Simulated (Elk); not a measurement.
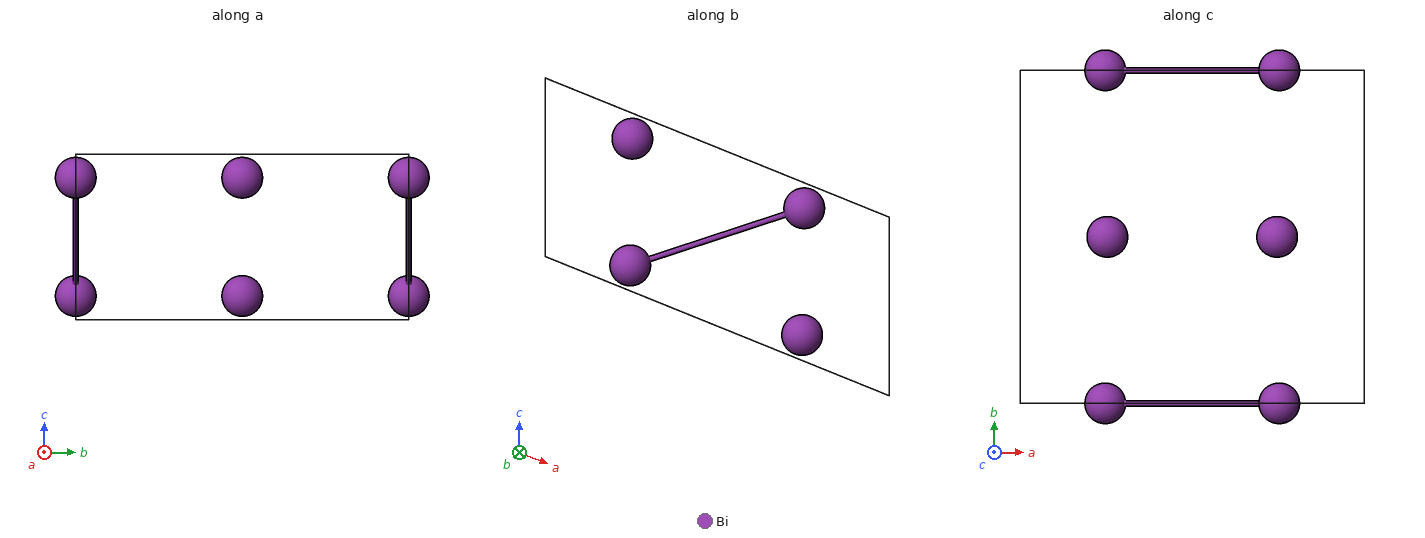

The crystal in a ball-and-stick representation, seen along the a axis, along the b axis and along the c axis. Lines trace the edges of the conventional unit cell.

Cell parameters: a = 6.977 Å, b = 6.265 Å, c = 3.359 Å, α = 90.00°, β = 112.04°, γ = 90.00°.

Treated as bonds: Bi–Bi up to 3.60 Å (cut-off distances).

How many atoms count towards one cell?

Answer. 4 (bismuth), counting shared atoms by their share.

What kind of lattice is this?

Answer. Base-centred monoclinic.

Which space group does it belong to?

Answer. C2/m (No. 12), with Bi on 4i.

Describe the bonded network.

Answer. The bonds build a three-dimensional framework.

The structure comes from a structure listed in the Materials Project. Earlier steps of the study may have refined or changed the cell and positions. An electronic-structure calculation with Elk was run on it.

Cost: the Elk run behind this (2 atoms in its input) took 98 s on one thread (processor not recorded).
